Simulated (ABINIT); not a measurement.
# Run report: MgO, geometry relaxation (part 1 of 2)

MgO (Fm-3m, 2 atoms in the cell), computed with Kohn-Sham DFT of a periodic cell, PBE, JTH PAW PBE v2.0, no spin polarisation (ABINIT 10.8.3).

The structure derives from a Materials Project entry.

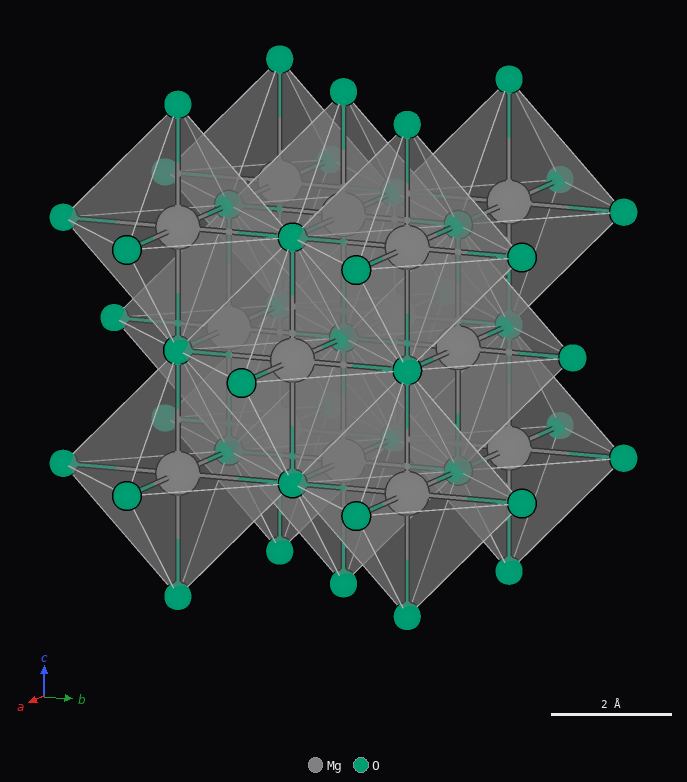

*The structure as given in the input (polyhedral view of the cell 4 times as large as that of the calculation, set on its symmetry axes, seen slightly off an axis; polyhedra are completed across the faces of the cell). An atom can appear more than once, as a periodic image.*

Summary:

| quantity | value |
| --- | --- |
| outcome | converged |
| space group (tolerance 0.01 Å) | Fm-3m (225) |
| electrons treated | 16 |
| free energy | −2172.6398 eV |
| Fermi energy | 8.935 eV |
| gap on the k-point mesh | 5.01 eV |
| pressure | 10.01 GPa |
| final volume | 18.17 Å³ |
| largest force (length of the vector) at the end | under 0.001 eV/Å |
| final cell | a = 2.951 Å, b = 2.951 Å, c = 2.951 Å, α = 60.00°, β = 60.00°, γ = 60.00° |
| hardware | 1 thread of Arm Neoverse V1, 24 GiB of memory available, shared host |

Notes:

The cell is under a pressure of 10.0 GPa at this level, so it is not at its volume of zero pressure.

Input file:
```
# Pseudopotentials
pp_dirpath "./"
pseudos "Mg.GGA_PBE-JTH.xml, O.GGA_PBE-JTH.xml"

# Structure
acell 5.6041865537 5.6041865537 5.6041865537
rprim
     0.0000000000     0.7071067812     0.7071067812
     0.7071067812     0.0000000000     0.7071067812
     0.7071067812     0.7071067812     0.0000000000
ntypat 2
znucl 12 8
natom 2
typat 1 2
xred
     0.0000000000     0.0000000000     0.0000000000
     0.5000000000     0.5000000000     0.5000000000
chkprim 0
chksymtnons 0
tolsym 1.0e-6

# Plane-wave basis
ecut 23.0
pawecutdg 45.0
pawxcdev 0

# k points
kptopt 1
ngkpt 11 11 11
nshiftk 1
shiftk 0.0 0.0 0.0

# Exchange and correlation
ixc 11

# Bands and occupations
nband 12
occopt 3
tsmear 0.00183747

# SCF cycle
nstep 100
tolvrs 1.0e-9

# Output
iomode 3
prtwf 0
prtden 0
prteig 0
prtebands 0
enunit 1

# Relaxation
ionmov 2
ntime 60
tolmxf 0.0002
optcell 2
dilatmx 1.08
ecutsm 0.5
strtarget 3*-3.398931e-04 3*0.0
```

Launch command:
```bash
abinit run.abi > log 2>&1
```

What the program printed:
```
.Version 10.8.3 of ABINIT
 Symmetries : space group Fm -3 m (#225); Bravais cF (face-center cubic)
================================================================================
 Values of the parameters that define the memory need of the present run
     intxc =       0    ionmov =       2      iscf =      17    lmnmax =       8
     lnmax =       4     mgfft =      30  mpssoang =       2    mqgrid =    3001
     natom =       2  nloc_mem =       2    nspden =       1   nspinor =       1
    nsppol =       1      nsym =      48    n1xccc =       1    ntypat =       2
    occopt =       3   xclevel =       2
       mpw =         854          nfft =       27000          nkpt =          56
 PAW method is used; the additional fine FFT grid is defined by:
   mgfftf=        40    nfftf =     64000
================================================================================
================================================================================

--------------------------------------------------------------------------------
------------- Echo of variables that govern the present computation ------------
--------------------------------------------------------------------------------
 -outvars: echo values of preprocessed input variables --------
            acell      5.6041865537E+00  5.6041865537E+00  5.6041865537E+00 Bohr
              amu      2.43050000E+01  1.59994000E+01
          chkprim           0
      chksymtnons           0
          dilatmx      1.08000000E+00
             ecut      2.30000000E+01 Hartree
           ecutsm      5.00000000E-01 Hartree
           enunit           1
           ionmov           2
                       outvar_i_n : Printing only first  50 k-points.
              ixc          11
                       outvar_i_n : Printing only first  50 k-points.
         kptrlatt       11    0    0      0   11    0      0    0   11
          kptrlen      6.16460521E+01
            natom           2
            nband          12
            ngfft          30      30      30
          ngfftdg          40      40      40
             nkpt          56
            nstep         100
             nsym          48
            ntime          60
           ntypat           2
                       prtocc : prtvol=0, do not print more k-points.
           occopt           3
          optcell           2
        pawecutdg      4.50000000E+01 Hartree
         pawxcdev           0
           prtden           0
        prtebands           0
           prteig           0
            prtwf           0
            rprim      0.0000000000E+00  7.0710678120E-01  7.0710678120E-01
                       7.0710678120E-01  0.0000000000E+00  7.0710678120E-01
                       7.0710678120E-01  7.0710678120E-01  0.0000000000E+00
          spgroup         225
        strtarget     -3.39893100E-04 -3.39893100E-04 -3.39893100E-04
                       0.00000000E+00  0.00000000E+00  0.00000000E+00
           tolmxf      2.00000000E-04
           tolsym      1.00000000E-06
           tolvrs      1.00000000E-09
           tsmear      1.83747000E-03 Hartree
            typat      1  2
           useylm           1
                       outvars : Printing only first  50 k-points.
           xangst      0.0000000000E+00  0.0000000000E+00  0.0000000000E+00
                       2.0970013913E+00  2.0970013913E+00  2.0970013913E+00
            xcart      0.0000000000E+00  0.0000000000E+00  0.0000000000E+00
                       3.9627583152E+00  3.9627583152E+00  3.9627583152E+00
             xred      0.0000000000E+00  0.0000000000E+00  0.0000000000E+00
                       5.0000000000E-01  5.0000000000E-01  5.0000000000E-01
            znucl       12.00000    8.00000

================================================================================

 chkinp: Checking input parameters for consistency.

================================================================================
== DATASET  1 ==================================================================

--- !DatasetInfo
iteration_state: {dtset: 1, }
dimensions: {natom: 2, nkpt: 56, mband: 12, nsppol: 1, nspinor: 1, nspden: 1, mpw: 854, }
cutoff_energies: {ecut:  23.0, pawecutdg:  45.0, }
electrons: {nelect:   1.60000000E+01, charge:   0.00000000E+00, occopt:   3.00000000E+00, tsmear:   1.83747000E-03, }
meta: {optdriver: 0, ionmov: 2, optcell: 2, iscf: 17, paral_kgb: 0, }
...

 Exchange-correlation functional for the present dataset will be:
  GGA: Perdew-Burke-Ernzerhof functional - ixc=11
  J.P.Perdew, K.Burke, M.Ernzerhof, PRL 77, 3865 (1996)

 Real(R)+Recip(G) space primitive vectors, cartesian coordinates (Bohr,Bohr^-1):
 R(1)=  0.0000000  3.9627583  3.9627583  G(1)= -0.1261747  0.1261747  0.1261747
 R(2)=  3.9627583  0.0000000  3.9627583  G(2)=  0.1261747 -0.1261747  0.1261747
 R(3)=  3.9627583  3.9627583  0.0000000  G(3)=  0.1261747  0.1261747 -0.1261747
 Unit cell volume ucvol=  1.2445798E+02 bohr^3
 Angles (23,13,12)=  6.00000000E+01  6.00000000E+01  6.00000000E+01 degrees

 Coarse grid specifications (used for wave-functions):

 getcut: wavevector=  0.0000  0.0000  0.0000  ngfft=  30  30  30
         ecut(hartree)=     26.827   => boxcut(ratio)=   2.29846

 getcut : COMMENT -
  Note that boxcut > 2.2 ; recall that boxcut=Gcut(box)/Gcut(sphere) = 2
  is sufficient for exact treatment of convolution.
  Such a large boxcut is a waste : you could raise ecut
  e.g. ecut=   35.431630 Hartrees makes boxcut=2

 Fine grid specifications (used for densities):

 getcut: wavevector=  0.0000  0.0000  0.0000  ngfft=  40  40  40
         ecut(hartree)=     52.488   => boxcut(ratio)=   2.18853

--- Pseudopotential description ------------------------------------------------
- pspini: atom type   1  psp file is ./Mg.GGA_PBE-JTH.xml
 Pseudopotential format is: paw10
 basis_size (lnmax)=  4 (lmn_size=  8), orbitals=   0   0   1   1
 Spheres core radius: rc_sph= 1.90157919
 Shapefunction is SIN type: shapef(r)=[sin(pi*r/rshp)/(pi*r/rshp)]**2
 Radius for shape functions =  1.70710089
 Compensation charge density is not taken into account in XC energy/potential

- pspini: atom type   2  psp file is ./O.GGA_PBE-JTH.xml
 Pseudopotential format is: paw10
 basis_size (lnmax)=  4 (lmn_size=  8), orbitals=   0   0   1   1
 Spheres core radius: rc_sph= 1.41465230
 Shapefunction is SIN type: shapef(r)=[sin(pi*r/rshp)/(pi*r/rshp)]**2
 Radius for shape functions =  1.20231231
 Compensation charge density is not taken into account in XC energy/potential

   2.59069307E+02                                ecore*ucvol(ha*bohr**3)
--------------------------------------------------------------------------------

================================================================================

=== [ionmov= 2] Broyden-Fletcher-Goldfarb-Shanno method (forces)
================================================================================

--- Iteration: ( 1/60) Internal Cycle: (1/1)
--------------------------------------------------------------------------------

---SELF-CONSISTENT-FIELD CONVERGENCE--------------------------------------------

--- !BeginCycle
iteration_state: {dtset: 1, itime: 1, icycle: 1, }
solver: {iscf: 17, nstep: 100, nline: 4, wfoptalg: 10, }
tolerances: {tolvrs: 1.00E-09, }
...

     iter   Etot(hartree)      deltaE(h)  residm     nres2
 ETOT  1  -78.035964487476    -7.804E+01 1.735E+01 2.121E+01
 ETOT  2  -79.856179623092    -1.820E+00 1.913E-02 5.928E+00
 ETOT  3  -79.844088682853     1.209E-02 2.354E-02 1.379E+00
 ETOT  4  -79.843467171413     6.215E-04 1.162E-02 2.919E-02
 ETOT  5  -79.843580540058    -1.134E-04 1.351E-03 3.468E-03
 ETOT  6  -79.843585038057    -4.498E-06 1.555E-03 7.448E-04
 ETOT  7  -79.843583833098     1.205E-06 3.778E-04 3.081E-05
 ETOT  8  -79.843583808224     2.487E-08 3.851E-04 2.142E-06
 ETOT  9  -79.843583818082    -9.858E-09 2.609E-04 1.256E-07
 ETOT 10  -79.843583817760     3.227E-10 1.373E-04 3.368E-08
 ETOT 11  -79.843583817760     2.842E-14 8.272E-05 1.980E-09
 ETOT 12  -79.843583817760     7.105E-14 7.846E-05 5.976E-10

 At SCF step   12       nres2   =  5.98E-10 < tolvrs=  1.00E-09 =>converged.

 Cartesian components of stress tensor (hartree/bohr^3)
  sigma(1 1)= -2.47125932E-04  sigma(3 2)=  0.00000000E+00
  sigma(2 2)= -2.47125932E-04  sigma(3 1)=  0.00000000E+00
  sigma(3 3)= -2.47125932E-04  sigma(2 1)=  0.00000000E+00

--- !ResultsGS
iteration_state: {dtset: 1, itime: 1, icycle: 1, }
comment   : Summary of ground state results
lattice_vectors:
- [  0.0000000,   3.9627583,   3.9627583, ]
- [  3.9627583,   0.0000000,   3.9627583, ]
- [  3.9627583,   3.9627583,   0.0000000, ]
lattice_lengths: [   5.60419,    5.60419,    5.60419, ]
lattice_angles: [ 60.000,  60.000,  60.000, ] # degrees, (23, 13, 12)
lattice_volume:   1.2445798E+02
convergence: {deltae:  7.105E-14, res2:  5.976E-10, residm:  7.846E-05, diffor: null, }
etotal    :  -7.98435838E+01
entropy   :   0.00000000E+00
fermie    :   3.15588517E-01
cartesian_stress_tensor: # hartree/bohr^3
- [ -2.47125932E-04,   0.00000000E+00,   0.00000000E+00, ]
- [  0.00000000E+00,  -2.47125932E-04,   0.00000000E+00, ]
- [  0.00000000E+00,   0.00000000E+00,  -2.47125932E-04, ]
pressure_GPa:   7.2707E+00
xred      :
- [  0.0000E+00,   0.0000E+00,   0.0000E+00, Mg]
- [  5.0000E-01,   5.0000E-01,   5.0000E-01,  O]
cartesian_forces: # hartree/bohr
- [ -0.00000000E+00,  -0.00000000E+00,  -0.00000000E+00, ]
- [ -0.00000000E+00,  -0.00000000E+00,  -0.00000000E+00, ]
force_length_stats: {min:   0.00000000E+00, max:   0.00000000E+00, mean:   0.00000000E+00, }
...

 Integrated electronic density in atomic spheres:
 ------------------------------------------------
 Atom  Sphere_radius  Integrated_density
    1        1.90158          8.29545839
    2        1.41465          4.60127091

---OUTPUT-----------------------------------------------------------------------

 Cartesian coordinates (xcart) [bohr]
  0.00000000000000E+00  0.00000000000000E+00  0.00000000000000E+00
  3.96275831523113E+00  3.96275831523113E+00  3.96275831523113E+00
 Reduced coordinates (xred)
  0.00000000000000E+00  0.00000000000000E+00  0.00000000000000E+00
  5.00000000000000E-01  5.00000000000000E-01  5.00000000000000E-01
 Cartesian forces (fcart) [Ha/bohr]; max,rms= 0.00000E+00 0.00000E+00 (free atoms)
 -0.00000000000000E+00 -0.00000000000000E+00 -0.00000000000000E+00
 -0.00000000000000E+00 -0.00000000000000E+00 -0.00000000000000E+00
 Gradient of E wrt nuclear positions in reduced coordinates (gred)
  0.00000000000000E+00  0.00000000000000E+00  0.00000000000000E+00
  0.00000000000000E+00  0.00000000000000E+00  0.00000000000000E+00
 Scale of Primitive Cell (acell) [bohr]
  5.60418655370000E+00  5.60418655370000E+00  5.60418655370000E+00
 Real space primitive translations (rprimd) [bohr]
  0.00000000000000E+00  3.96275831523113E+00  3.96275831523113E+00
  3.96275831523113E+00  0.00000000000000E+00  3.96275831523113E+00
  3.96275831523113E+00  3.96275831523113E+00  0.00000000000000E+00
 Unitary Cell Volume (ucvol) [Bohr^3]=  1.24457981592020E+02
 Angles (23,13,12)= [degrees]
  6.00000000000000E+01  6.00000000000000E+01  6.00000000000000E+01
 Lengths [Bohr]
  5.60418655380662E+00  5.60418655380662E+00  5.60418655380662E+00
 Stress tensor in cartesian coordinates (strten) [Ha/bohr^3]
 -2.47125932487852E-04  0.00000000000000E+00  0.00000000000000E+00
  0.00000000000000E+00 -2.47125932487848E-04  0.00000000000000E+00
  0.00000000000000E+00  0.00000000000000E+00 -2.47125932487845E-04
 Total energy (etotal) [Ha]= -7.98435838177596E+01

--- Iteration: ( 2/60) Internal Cycle: (1/1)
--------------------------------------------------------------------------------

---SELF-CONSISTENT-FIELD CONVERGENCE--------------------------------------------
```
